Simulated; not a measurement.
**TaS2: stress in a strained cell**

Aim: deform TaS2 (zz strain of +1 %) and compute stress, forces and field gradients with LAPW, PAW and all-electron datasets made for the crystal.

Method: DFT PBEsol, scalar-relativistic.

## (1) Starting point

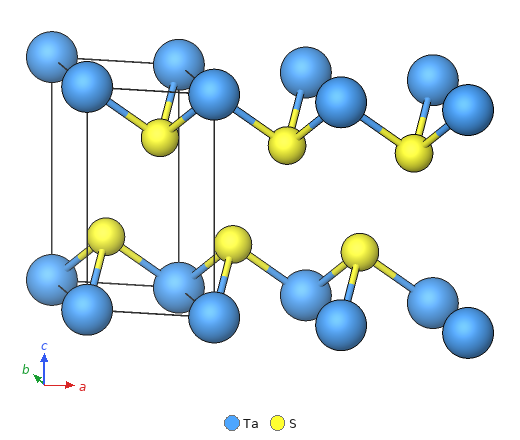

The starting structure, seen slightly off an axis (tantalum blue, sulfur yellow). 3×1×1 cells are drawn. Atoms on the faces are drawn again on the opposite ones.

As a file:

```
Ta S
1.0
     3.35000    0.00000    0.00000
    -1.67500    2.90119    0.00000
     0.00000    0.00000    5.86000
Ta S
1 2
Direct
  0.00000 0.00000 0.00000
  0.33333 0.66667 0.25000
  0.66667 0.33333 0.75000
```

Atoms are numbered in the order of the input: Ta1, S2, S3.

## (2) After the deformation

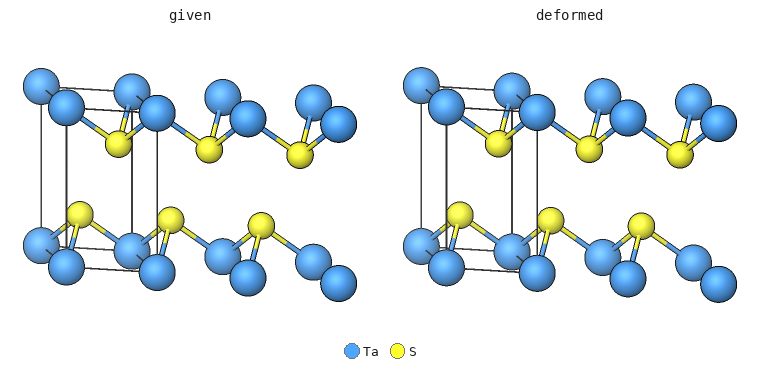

Given and deformed, at one scale.

Space group P-3m1 before, P-3m1 after.

## (3) LAPW, all electrons

input.yaml

```yaml
crystal:
  lattice:
    - [3.3500021206, 0.0, 0.0]
    - [-1.6750010603, 2.9011869392, 0.0]
    - [0.0, 0.0, 5.9186]
  atoms:
    - { symbol: Ta, position: [0.0, 0.0, 0.0] }
    - { symbol: S, position: [0.3333333333, 0.6666666667, 0.25] }
    - { symbol: S, position: [0.6666666667, 0.3333333333, 0.75] }
kpoints:
  mp_grid: { grid: [8, 8, 4] }
  band_path:
    path:
      - [0.0, 0.0, 0.0]
      - [0.5, 0.0, 0.0]
      - [0.3333333333, 0.3333333333, 0.0]
      - [0.0, 0.0, 0.0]
      - [0.0, 0.0, 0.5]
      - [0.5, 0.0, 0.5]
      - [0.3333333333, 0.3333333333, 0.5]
      - [0.0, 0.0, 0.5]
      - [0.5, 0.0, 0.5]
    npoints: 5
scf:
  occupations: { method: fermi_dirac, width: 0.02 }
hamiltonian:
  xc: pbesol
  pseudopotentials: { kind: all_electron, lapw: { basis_error: 0.001 } }
output:
  forces: true
  stress: true
  eigenvalues: true
```

On the command line:

```console
$ dft run input.yaml --threads 1 --pin off --max-ram 4096MiB --backend cpu --events-out ev --progress --plain --runs-dir out
```

What it wrote, shortened:

```text
LAPW: plane waves up to 8.566 Å⁻¹, error target 1.0e-3 eV per atom; small_component_spin mean_spin; S in spheres of 1.040 Å, 14 of its electrons in bands, Dirac shells []; Ta in spheres of 1.395 Å, 43 of its electrons in bands, Dirac shells []
[...]
Pseudopotentials: kind: all_electron
Pseudopotential: Ta, LAPW, valence charge 43, Koelling and Harmon's equation, gaussian nucleus
Pseudopotential: S, LAPW, valence charge 14, Koelling and Harmon's equation, gaussian nucleus
Functional definition: PBEsol
[...]
Crystal: 3 atoms, lattice volume = 57.523 Å³
Basis set: ecut = 279.57077259890605 eV, 599 PW (Γ), exchange–correlation at level 2
Bands: 43, of which v1, the nominal top of the filled ones, is band 36 counted from 1 (35 counted from 0)
Symmetry: 12 space group operations
Space group: P-3m1 (ITA 164), of the structure as read, at distance tolerance 3.9e-5 Å
k-points: 35 of 256
[...]
SCF iter   1: F=—  HF=-446138.192269 eV  |F-HF|=—  |Δ(HF+E_count)|=         —  Δρ=4.26e-2  dr2=1.27e0  ethr=1.78e-3  ⟨swp⟩=2.0  Hψ=9723  notcnv=0
[...]
the basis was enlarged: its passes take 432.7 KiB over the memory plan, 1 of 1 planned eigensolver slots
[...]
SCF iter   8: F=-446137.639434 eV  HF=-446137.639434 eV  |F-HF|=8.03e-9  |Δ(HF+E_count)|=   4.87e-7  Δρ=1.22e-5  dr2=9.95e-8  ethr=7.22e-9  ⟨swp⟩=2.0  Hψ=4266  notcnv=0
[...]
NSCF: frozen V_eff on 41 k-points
SCF converged after 8 iterations
Free energy (F): -446137.639434 eV
[...]
E sigma→0 (E₀):  -446137.636699 eV
Entropy (-TS):   -0.005470 eV (-1.823 meV/atom)
Fermi energy:    12.959628 eV
[...]
--- Forces (eV/Å), atoms counted from 1 ---
  atom   1  Ta     0.00000000     0.00000000     0.00000000
  atom   2  S      0.00000000    -0.00000000     0.75432930
  atom   3  S     -0.00000000     0.00000000    -0.75432930
[...]
--- Stress (GPa, compression-positive) ---
        1.441123      -0.000000      -0.000000
        0.000000       1.441123       0.000000
       -0.000000       0.000000       5.778024
  P = ⅓ Tr σ = 2.8868 GPa (28.868 kbar)
--- Band table (eV; the first three rows and the last of 35) ---
[...]
```

Wall time 28 s (1 thread of Arm Neoverse V2, shared host); peak memory 0.39 GiB.

This run gives: pressure 2.89 GPa; no gap; largest force 0.754 eV/Å.

## (4) Frozen-core PAW

input.yaml

```yaml
crystal:
  lattice:
    - [3.3500021206, 0.0, 0.0]
    - [-1.6750010603, 2.9011869392, 0.0]
    - [0.0, 0.0, 5.9186]
  atoms:
    - { symbol: Ta, position: [0.0, 0.0, 0.0] }
    - { symbol: S, position: [0.3333333333, 0.6666666667, 0.25] }
    - { symbol: S, position: [0.6666666667, 0.3333333333, 0.75] }
kpoints:
  mp_grid: { grid: [8, 8, 4] }
scf:
  occupations: { method: fermi_dirac, width: 0.02 }
hamiltonian:
  xc: pbesol
  pseudopotentials: { kind: paw }
output:
  forces: true
  stress: true
  eigenvalues: true
  efg: { contact_densities: true }
```

On the command line:

```console
$ dft run input.yaml --threads 1 --pin off --max-ram 4096MiB --backend cpu --events-out ev --progress --plain --runs-dir out
```

What it wrote, shortened:

```text
Ta: output.efg is read without spin–orbit coupling, which moves field gradients at and beside such atoms by some per cent and up to a factor of two; PAW files take it under magnetization.noncollinear and magnetization.spin_orbit
[...]
Pseudopotentials: kind: paw
Pseudopotential: Ta, paw, valence charge 13, recommended cutoff 420 eV (normal)
Pseudopotential: S, paw, valence charge 6, recommended cutoff 420 eV (normal)
[... 1 set-up line as earlier in the session ...]
[...]
Crystal: 3 atoms, lattice volume = 57.523 Å³
Basis set: ecut = 420 eV, 1147 PW (Γ), exchange–correlation on 48×48×80 points (8 copies of the dense FFT grid, shifted against one another)
Bands: 17, of which v1, the nominal top of the filled ones, is band 13 counted from 1 (12 counted from 0)
[... 2 set-up lines as earlier in the session ...]
k-points: 35 of 256
[...]
--- Stress (GPa, compression-positive) ---
        1.452582       0.000000      -0.000000
        0.000000       1.452582      -0.000000
       -0.000000       0.000000       5.805577
  P = ⅓ Tr σ = 2.9036 GPa (29.036 kbar)
--- PAW observables at the nuclei: V_zz in 10²¹ V/m², potentials from the cell's mean, atoms counted from 1 ---
  atom   1  Ta V_zz =   -17.258884   η = 0.0000   by run symmetry: allowed
            electrostatic potential = -14488.276783 V   contact ρ = 8144166.362997 e/Å³
  atom   2  S  V_zz =    -1.433697   η = 0.0000   by run symmetry: allowed
            electrostatic potential = -1637.459990 V   contact ρ = 19702.198021 e/Å³
  atom   3  S  V_zz =    -1.433697   η = 0.0000   by run symmetry: allowed
            electrostatic potential = -1637.459990 V   contact ρ = 19702.198021 e/Å³
--- Band table (eV; the first three rows and the last of 35) ---
  k-point 0: bands = ["-58.2538", "-24.7593", "-24.7220", "-24.7220", "-4.6546", "-2.6202", "3.4581", "6.2531", "6.2531", "9.0616", "9.6859", "9.6859", "10.4533", "10.4533", "10.6114", "14.4709", "14.4709"]
[...]
```

Run time: 3.7 s. Hardware: 1 thread of Arm Neoverse V2, shared host; peak memory 0.38 GiB.

Result: pressure 2.90 GPa; no gap; largest force 0.759 eV/Å; Vzz Ta1 -17.26 (η = 0.00), S2 -1.43 (η = 0.00) (10²¹ V/m²).

## (5) All-electron PAW on datasets made for the crystal

input.yaml, as its differences from that of step 4:

```diff
@@ -15,3 +15,3 @@
   xc: pbesol
-  pseudopotentials: { kind: paw }
+  pseudopotentials: { kind: all_electron, datasets: crystal }
 output:
```

On the command line:

```console
$ dft run input.yaml --threads 1 --pin off --max-ram 4096MiB --backend cpu --events-out ev --progress --plain --runs-dir out
```

What it wrote, shortened:

```text
[...]
band count auto-derived: 26 (N_el = 39.0; filled up to band 20; 24 by the electrons, moments and atoms)
Ta: output.efg is read without spin–orbit coupling, which moves field gradients at and beside such atoms by some per cent and up to a factor of two; PAW files take it under magnetization.noncollinear and magnetization.spin_orbit
[...]
[... 1 set-up line as earlier in the session ...]
Pseudopotential: Ta, paw, valence charge 27, recommended cutoff 420 eV (normal), Koelling and Harmon's equation, gaussian nucleus
Pseudopotential: S, paw, valence charge 6, recommended cutoff 420 eV (normal), Koelling and Harmon's equation, gaussian nucleus
[... 1 set-up line as earlier in the session ...]
[...]
Crystal: 3 atoms, lattice volume = 57.523 Å³
Basis set: ecut = 420 eV, 1147 PW (Γ), exchange–correlation on 48×48×80 points (8 copies of the dense FFT grid, shifted against one another)
[...]
  atom   2  S      0.00000000    -0.00000000     0.75434607
  atom   3  S     -0.00000000     0.00000000    -0.75434607
[...]
--- Stress (GPa, compression-positive) ---
        1.434931       0.000000      -0.000000
        0.000000       1.434931       0.000000
       -0.000000      -0.000000       5.772509
  P = ⅓ Tr σ = 2.8808 GPa (28.808 kbar)
--- PAW observables at the nuclei: V_zz in 10²¹ V/m², potentials from the cell's mean, atoms counted from 1 ---
  atom   1  Ta V_zz =   -16.964774   η = 0.0000   by run symmetry: allowed
            electrostatic potential = -14485.435877 V   contact ρ = 8140186.967325 e/Å³
  atom   2  S  V_zz =    -1.443103   η = 0.0000   by run symmetry: allowed
            electrostatic potential = -1635.955868 V   contact ρ = 19720.128818 e/Å³
  atom   3  S  V_zz =    -1.443103   η = 0.0000   by run symmetry: allowed
            electrostatic potential = -1635.955868 V   contact ρ = 19720.128818 e/Å³
--- Band table (eV; the first three rows and the last of 35) ---
[... band rows left out ...]
[...]
```

Run time: 14 s. Hardware: 1 thread of Arm Neoverse V2, shared host; peak memory 0.62 GiB.

Read from it: pressure 2.88 GPa; no gap; largest force 0.754 eV/Å; Vzz Ta1 -16.96 (η = 0.00), S2 -1.44 (η = 0.00) (10²¹ V/m²).

## (6) Stress and forces compared

Stress (GPa, compression positive):

```tsv
method	xx	yy	zz	yz	xz	xy
LAPW	1.44	1.44	5.78	0.00	0.00	0.00
PAW	1.45	1.45	5.81	0.00	0.00	0.00
crystal datasets	1.43	1.43	5.77	0.00	0.00	0.00
```

Forces (eV/Å):

```tsv
atom	LAPW x	LAPW y	LAPW z	PAW x	PAW y	PAW z	crystal datasets x	crystal datasets y	crystal datasets z
Ta1	0.000	0.000	0.000	0.000	0.000	0.000	0.000	0.000	0.000
S2	0.000	0.000	0.754	0.000	0.000	0.759	0.000	0.000	0.754
S3	0.000	0.000	-0.754	0.000	0.000	-0.759	0.000	0.000	-0.754
```

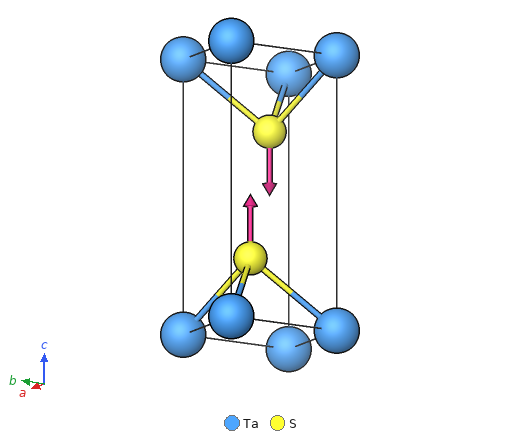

Forces of the LAPW run as arrows; the longest is 0.754 eV/Å.

| method | pressure (GPa) | largest force (eV/Å) | Vzz Ta1 (10²¹ V/m²) | Vzz S2 (10²¹ V/m²) | SCF cycles, by the record's count |
| --- | --- | --- | --- | --- | --- |
| LAPW | 2.89 | 0.754 | – | – | 8 |
| PAW | 2.90 | 0.759 | -17.26 | -1.43 | 7 |
| crystal datasets | 2.88 | 0.754 | -16.96 | -1.44 | 9 |

## (7) What came out

```
                                 quantity                                           value
                                 pressure  LAPW 2.89, PAW 2.90, crystal datasets 2.88 GPa
largest shear or deviatoric stress (LAPW)                                        2.89 GPa
```

The largest part of the stress beyond the pressure is 2.89 GPa in size, in the zz component; the atoms are carried along and not relaxed. No run of the undeformed cell stands beside it, so pressure and stress hold what the given cell had before the change, as far as its symmetry allows. PAW: stress within 0.03 GPa of LAPW, forces within 5 meV/Å. Crystal datasets: stress within 0.01 GPa of LAPW, forces within 1 meV/Å. Spin-orbit coupling is left out, though the cell holds Ta; in elements this heavy it can shift bands and gaps by tenths of an eV.
